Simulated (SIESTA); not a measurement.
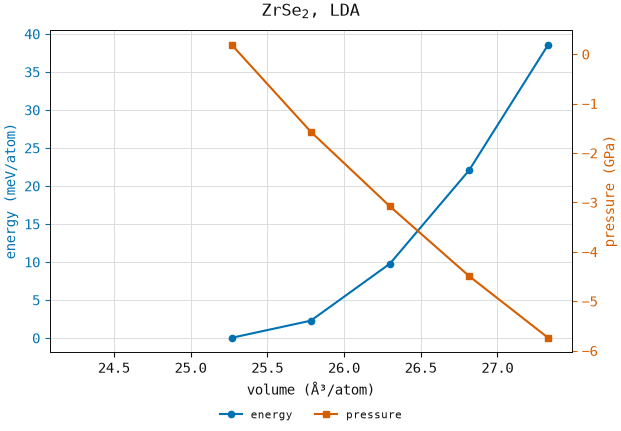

The figure shows the energy and pressure against volume for ZrSe₂, space group P-3m1 (No. 164).

Starting cell:
```
Zr Se
1.0
     3.79800    0.00000    0.00000
    -1.89900    3.28916    0.00000
     0.00000    0.00000    6.19200
Zr Se
1 2
Direct
  0.00000 0.00000 0.00000
  0.66667 0.33333 0.75000
  0.33333 0.66667 0.25000
```

Computed with SIESTA 5.4.2: DFT in numerical atomic orbitals with pseudopotentials, no spin polarisation; energies at scaled volumes of the given cell, shape and fractions fixed, counted from the fit's minimum, third-order Birch-Murnaghan fit. Level: LDA.

```json
{"setting": "k mesh", "value": "8×8×5"}
{"setting": "occupations", "value": "Fermi–Dirac"}
{"setting": "smearing width", "value": "0.05 eV"}
{"setting": "potentials", "value": "PseudoDojo 0.4 standard, converted to PSML, two zetas on semicore shells"}
{"setting": "program settings", "value": "basis DZP, mesh cutoff 800 Ry"}
```

The points at volume 24.24 Å³/atom and 24.75 Å³/atom are left out of the plot. What values does the calculation give there?

| volume (Å³/atom) | energy (meV/atom) | pressure (GPa) |
| --- | --- | --- |
| 24.24 | 13.66 | 4.21 |
| 24.75 | 3.61 | 2.10 |

Note: mulliken charges mean little with such far-reaching orbitals; the atomic fractions, and in a volume scan the shape, are frozen while scaling, which makes layered, chain and framework solids too stiff.

Time and hardware: a run of the LDA equation of state behind this (3 atoms in its input) needed 7.4 min of wall time on one thread of Arm Neoverse V1. The host was shared, so the time is rough.
